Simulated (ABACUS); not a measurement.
GaSb: geometry relaxation (part 1 of 2)

GaSb (F-43m, 2 atoms in the cell), computed with Kohn-Sham DFT of a periodic cell, PBE, PseudoDojo NC SR 0.4.1 PBE standard, no spin polarisation (ABACUS 3.10.1).

The structure derives from an entry of the Crystallography Open Database.

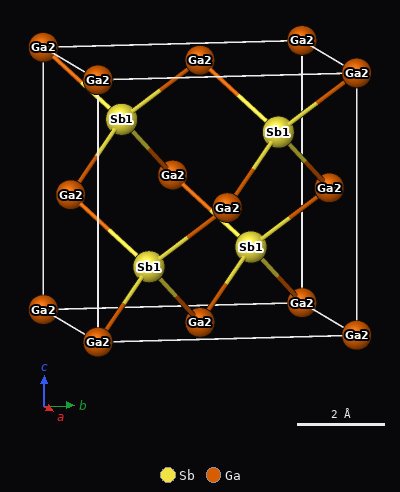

*The input geometry (ball-and-stick view of the cell 4 times as large as that of the calculation, set on its symmetry axes, seen slightly off an axis; atoms are numbered from 1 in the order of the input).*

### Input
```
INPUT_PARAMETERS
suffix              GaSb
calculation         cell-relax
basis_type          lcao
pseudo_dir          ./
orbital_dir         ./
latname             fcc
symmetry            1
dft_functional      pbe
ecutwfc             100
pseudo_rcut         10
nspin               1
nbands              18
ks_solver           genelpa
smearing_method     fd
smearing_sigma      0.00367493
scf_thr             1e-07
scf_nmax            100
mixing_type         broyden
mixing_beta         0.7
cal_force           1
cal_stress          1
out_mul             1
relax_nmax          60
force_thr_ev        0.005
relax_method        cg
out_stru            1
stress_thr          0.5
```

### File STRU
```
ATOMIC_SPECIES
Sb 121.7600 Sb.upf
Ga 69.7230 Ga.upf

NUMERICAL_ORBITAL
Sb_confined-atom_8au_1s1p1d.orb
Ga_confined-atom_8au_1s1p1d.orb

LATTICE_CONSTANT
11.5613444305

ATOMIC_POSITIONS
Direct

Sb
0.0
1
0.2500000000 0.2500000000 0.2500000000 1 1 1

Ga
0.0
1
0.0000000000 0.0000000000 0.0000000000 1 1 1
```

### File KPT
```
K_POINTS
0
Gamma
7 7 7 0 0 0
```

Machine: 4 threads of AMD EPYC (Zen 5), 16 GiB of memory available, shared host.

Launch command:
```bash
OMP_NUM_THREADS=1 mpirun -np 4 abacus > log
```

### Log
```
ABACUS v3.10.1

               Atomic-orbital Based Ab-initio Computation at UStc

 ------------------------------------------------------------------------------------

 READING GENERAL INFORMATION
                           global_out_dir = OUT.GaSb/
                           global_in_card = INPUT
                               pseudo_dir = ./
                              orbital_dir = ./
                                    DSIZE = 4
                                    GSIZE = 1

 READING UNITCELL INFORMATION
                                    ntype = 2
                  lattice constant (Bohr) = 11.5613
              lattice constant (Angstrom) = 6.118

 READING ATOM TYPE 1
                               atom label = Sb
                      L=0, number of zeta = 1
                      L=1, number of zeta = 1
                      L=2, number of zeta = 1
             number of atom for this type = 1

 READING ATOM TYPE 2
                               atom label = Ga
                      L=0, number of zeta = 1
                      L=1, number of zeta = 1
                      L=2, number of zeta = 1
             number of atom for this type = 1

                        TOTAL ATOM NUMBER = 2
DIRECT COORDINATES
    atom                   x                   y                   z     mag                  vx                  vy                  vz
taud_Sb1            0.2500000000        0.2500000000        0.2500000000  0.0000        0.0000000000        0.0000000000        0.0000000000
taud_Ga1            0.0000000000        0.0000000000        0.0000000000  0.0000        0.0000000000        0.0000000000        0.0000000000

                          Volume (Bohr^3) = 386.336
                             Volume (A^3) = 57.249

 Lattice vectors: (Cartesian coordinate: in unit of a_0)
                 -0.5                  +0                +0.5
                   +0                +0.5                +0.5
                 -0.5                +0.5                  +0
 Reciprocal vectors: (Cartesian coordinate: in unit of 2 pi/a_0)
                   -1                  -1                  +1
                   +1                  +1                  +1
                   -1                  +1                  -1
 The esolver type has been set to : ksdft_lcao

                PAO radial cut off (Bohr) = 10

 Read in pseudopotential file is Sb.upf
                     pseudopotential type = NC
          exchange-correlation functional = PBE
                 nonlocal core correction = 1
                        valence electrons = 15
                                     lmax = 2
                           number of zeta = 3
                     number of projectors = 6
                           L of projector = 0
                           L of projector = 0
                           L of projector = 1
                           L of projector = 1
                           L of projector = 2
                           L of projector = 2
                PAO radial cut off (Bohr) = 10

 Read in pseudopotential file is Ga.upf
                     pseudopotential type = NC
          exchange-correlation functional = PBE
                 nonlocal core correction = 1
                        valence electrons = 13
                                     lmax = 2
                           number of zeta = 3
                     number of projectors = 6
                           L of projector = 0
                           L of projector = 0
                           L of projector = 1
                           L of projector = 1
                           L of projector = 2
                           L of projector = 2
     initial pseudo atomic orbital number = 18

 SETUP THE ELECTRONS NUMBER
            electron number of element Sb = 15
      total electron number of element Sb = 15
            electron number of element Ga = 13
      total electron number of element Ga = 13
            AUTOSET number of electrons:  = 28
                           occupied bands = 14
                                   NLOCAL = 18
                                   NBANDS = 18
                                   NBANDS = 18
                                   NLOCAL = 18

%%%%%%%%%%%%%%%%%%%%%%%%%%%%%%%%%%%%%%%%%%%%%%%%%%%%%%%%%%%%%%%%%%%%%%%%%%%%%%%%%%%%%%%%%%%%%%%%%%%%%%%%%%
 Warning: the number of valence electrons in pseudopotential > 5 for Sb: [Kr] 4d10 5s2 5p3
 Warning: the number of valence electrons in pseudopotential > 3 for Ga: [Ar] 3d10 4s2 4p1
 Pseudopotentials with additional electrons can yield (more) accurate outcomes, but may be less efficient.
 If you're confident that your chosen pseudopotential is appropriate, you can safely ignore this warning.
%%%%%%%%%%%%%%%%%%%%%%%%%%%%%%%%%%%%%%%%%%%%%%%%%%%%%%%%%%%%%%%%%%%%%%%%%%%%%%%%%%%%%%%%%%%%%%%%%%%%%%%%%%

 SETUP THE PLANE WAVE BASIS
 energy cutoff for charge/potential (unit:Ry) = 400
            fft grid for charge/potential = [ 54, 54, 54 ]
                        fft grid division = [ 2, 2, 2 ]
        big fft grid for charge/potential = [ 27, 27, 27 ]
                                     nbxx = 5103
                                     nrxx = 40824

 SETUP PLANE WAVES FOR CHARGE/POTENTIAL
                    number of plane waves = 51913
                         number of sticks = 1831

 PARALLEL PW FOR CHARGE/POTENTIAL
     PROC   COLUMNS(POT)             PW
        1            455          12979
        2            459          12978
        3            459          12978
        4            458          12978
 --------------- sum -------------------
        4           1831          51913
                            number of |g| = 450
                                  max |g| = 1352
                                  min |g| = 3

----------- Double Check Mixing Parameters Begin ------------
mixing_type: broyden
mixing_beta: 0.7
mixing_gg0: 1
mixing_gg0_min: 0.1
mixing_ndim: 8
----------- Double Check Mixing Parameters End ------------

 LATTICE VECTORS: (CARTESIAN COORDINATE: IN UNIT OF A0)
                 -0.5                  +0                +0.5
                   +0                +0.5                +0.5
                 -0.5                +0.5                  +0
                       right hand lattice = 1
                                   NORM_A = 0.707107
                                   NORM_B = 0.707107
                                   NORM_C = 0.707107
                           ALPHA (DEGREE) = 60
                           BETA  (DEGREE) = 60
                           GAMMA (DEGREE) = 60

 The lattice vectors have been changed (STRU_SIMPLE.cif)

(for optimal symmetric configuration:)
                             BRAVAIS TYPE = 3
                     BRAVAIS LATTICE NAME = 03. Cubic F (face-centered)
                                    ibrav = 3
                                    IBRAV = 3
                                  BRAVAIS = FACE CENTERED CUBIC
                       LATTICE CONSTANT A = 1
Original cell was already a primitive cell.
                        ROTATION MATRICES = 48
              PURE POINT GROUP OPERATIONS = 24
                   SPACE GROUP OPERATIONS = 24
                                       C2 = 3
                                       C3 = 8
                                       C4 = 0
                                       C6 = 0
                                       S1 = 6
                                       S3 = 0
                                       S4 = 6
                                       S6 = 0
                              POINT GROUP = T_d
                                       C2 = 3
                                       C3 = 8
                                       C4 = 0
                                       C6 = 0
                                       S1 = 6
                                       S3 = 0
                                       S4 = 6
                                       S6 = 0
               POINT GROUP IN SPACE GROUP = T_d

 SETUP K-POINTS
                                    nspin = 1
                   Input type of k points = Monkhorst-Pack(Gamma)
                                   nkstot = 343
                       right hand lattice = 1
(for reciprocal lattice: )
                             BRAVAIS TYPE = 2
                     BRAVAIS LATTICE NAME = 02. Cubic I (body-centered)
                                    ibrav = 2
                       right hand lattice = 1
(for k-lattice: )
                             BRAVAIS TYPE = 2
                     BRAVAIS LATTICE NAME = 02. Cubic I (body-centered)
                                    ibrav = 2
                       right hand lattice = 1
                        ROTATION MATRICES = 48
                               nkstot_ibz = 20
K-POINTS REDUCTION ACCORDING TO SYMMETRY
     IBZ    DIRECT_X    DIRECT_Y    DIRECT_Z  WEIGHT  ibz2bz
       1  0.00000000  0.00000000  0.00000000  0.0029       0
       2  0.14285714  0.14285714  0.14285714  0.0233       1
       3  0.28571429  0.28571429  0.28571429  0.0233       2
       4  0.42857143  0.42857143  0.42857143  0.0233       3
       5  0.14285714  0.14285714  0.00000000  0.0175       8
       6  0.28571429  0.14285714  0.28571429  0.0700       9
       7  0.42857143  0.28571429  0.42857143  0.0700      10
       8 -0.42857143  0.42857143  0.42857143  0.0700      11
       9  0.42857143  0.28571429  0.28571429  0.0700      12
      10  0.28571429  0.14285714  0.14285714  0.0350      13
      11  0.28571429  0.28571429  0.00000000  0.0175      16
      12  0.42857143  0.42857143  0.14285714  0.0700      17
      13 -0.28571429  0.42857143  0.42857143  0.0700      18
      14 -0.42857143  0.28571429  0.28571429  0.0350      19
      15  0.42857143  0.42857143  0.00000000  0.0175      24
      16 -0.14285714  0.42857143  0.42857143  0.0350      25
      17  0.42857143  0.28571429  0.14285714  0.0700      66
      18 -0.42857143  0.42857143  0.28571429  0.1399      67
      19 -0.42857143  0.42857143  0.14285714  0.0700      74
      20 -0.28571429  0.42857143  0.28571429  0.0700      75

                               nkstot now = 20
[... K-POINTS DIRECT COORDINATES: 20 rows ...]

           k-point number in this process = 20
       minimum distributed K point number = 20
[... stars of the k points ...]

[... K-POINTS CARTESIAN COORDINATES: 20 rows ...]

[... K-POINTS DIRECT COORDINATES: 20 rows ...]

 SETUP PLANE WAVES FOR WAVE FUNCTIONS
     energy cutoff for wavefunc (unit:Ry) = 100
              fft grid for wave functions = [ 54, 54, 54 ]
                    number of plane waves = 8099
                         number of sticks = 535

 PARALLEL PW FOR WAVE FUNCTIONS
     PROC   COLUMNS(POT)             PW
        1            134           2025
        2            134           2025
        3            134           2025
        4            133           2024
 --------------- sum -------------------
        4            535           8099

 SET NONLOCAL PSEUDOPOTENTIAL PROJECTORS
 SET NONLOCAL PSEUDOPOTENTIAL PROJECTORS
 max number of nonlocal projetors among all species is 6

 -------------------------------------------
 STEP OF RELAXATION : 1
 -------------------------------------------

 SETUP SEARCHING RADIUS FOR PROGRAM TO SEARCH ADJACENT ATOMS
                  longest orb rcut (Bohr) = 8
   longest nonlocal projector rcut (Bohr) = 2.14
                     search radius (Bohr) = 20.3
              searching radius is (Bohr)) = 20.3
         searching radius unit is (Bohr)) = 11.6
                         PeriodicBoundary = 1
                        Radius(unit:lat0) = 1.75
                                   glayer = [ 5, 5, 5 ]
                             glayer_minus = [ 4, 4, 4 ]

Find the coordinate range of the input atom(unit:lat0).
                                  min_tau = [ -4.25, -4, -4 ]
                                  max_tau = [ 4, 4.25, 4.25 ]
                                BoxNumber = [ 9, 9, 9 ]

 SETUP EXTENDED REAL SPACE GRID FOR GRID INTEGRATION
                          real space grid = [ 54, 54, 54 ]
                 big cell numbers in grid = [ 27, 27, 27 ]
             meshcell numbers in big cell = [ 2, 2, 2 ]
                        extended fft grid = [ 33, 33, 33 ]
                dimension of extened grid = [ 94, 94, 94 ]
                            UnitCellTotal = 125
              Atom number in sub-FFT-grid = 2
    Local orbitals number in sub-FFT-grid = 18
                                ParaV.nnr = 5959
                                 init_chg = atomic

 LCAO ALGORITHM --------------- ION=   1  ELEC=   1--------------------------------

 Density error is 0.0188209955079
----------------------------------------------------------
     Energy           Rydberg                 eV
----------------------------------------------------------
 E_KohnSham     -334.8040220597      -4555.2424133295
 E_Harris       -335.4628888600      -4564.2067560372
 E_Fermi        0.6193450239         8.4266213536
----------------------------------------------------------

 LCAO ALGORITHM --------------- ION=   1  ELEC=   2--------------------------------

 Density error is 0.00654838737603
----------------------------------------------------------
     Energy           Rydberg                 eV
----------------------------------------------------------
 E_KohnSham     -334.8047193715      -4555.2519007437
 E_Harris       -335.0350817878      -4558.3861422106
 E_Fermi        0.6164464300         8.3871839601
----------------------------------------------------------

 LCAO ALGORITHM --------------- ION=   1  ELEC=   3--------------------------------

 Density error is 0.000861497612335
----------------------------------------------------------
     Energy           Rydberg                 eV
----------------------------------------------------------
 E_KohnSham     -334.8047302566      -4555.2520488430
 E_Harris       -334.8355660304      -4555.6715910691
 E_Fermi        0.6143647080         8.3588606787
----------------------------------------------------------

 LCAO ALGORITHM --------------- ION=   1  ELEC=   4--------------------------------

 Density error is 8.65957449937e-05
----------------------------------------------------------
     Energy           Rydberg                 eV
----------------------------------------------------------
 E_KohnSham     -334.8047308048      -4555.2520563011
 E_Harris       -334.8062473054      -4555.2726893499
 E_Fermi        0.6141414496         8.3558230931
----------------------------------------------------------

 LCAO ALGORITHM --------------- ION=   1  ELEC=   5--------------------------------

 Density error is 5.92013577323e-06
----------------------------------------------------------
     Energy           Rydberg                 eV
----------------------------------------------------------
 E_KohnSham     -334.8047308066      -4555.2520563260
 E_Harris       -334.8045341759      -4555.2493810278
 E_Fermi        0.6141410208         8.3558172581
----------------------------------------------------------

 LCAO ALGORITHM --------------- ION=   1  ELEC=   6--------------------------------

 Density error is 6.2992255484e-07
----------------------------------------------------------
     Energy           Rydberg                 eV
----------------------------------------------------------
 E_KohnSham     -334.8047308065      -4555.2520563250
 E_Harris       -334.8046996481      -4555.2516323926
 E_Fermi        0.6141449415         8.3558706028
----------------------------------------------------------
```
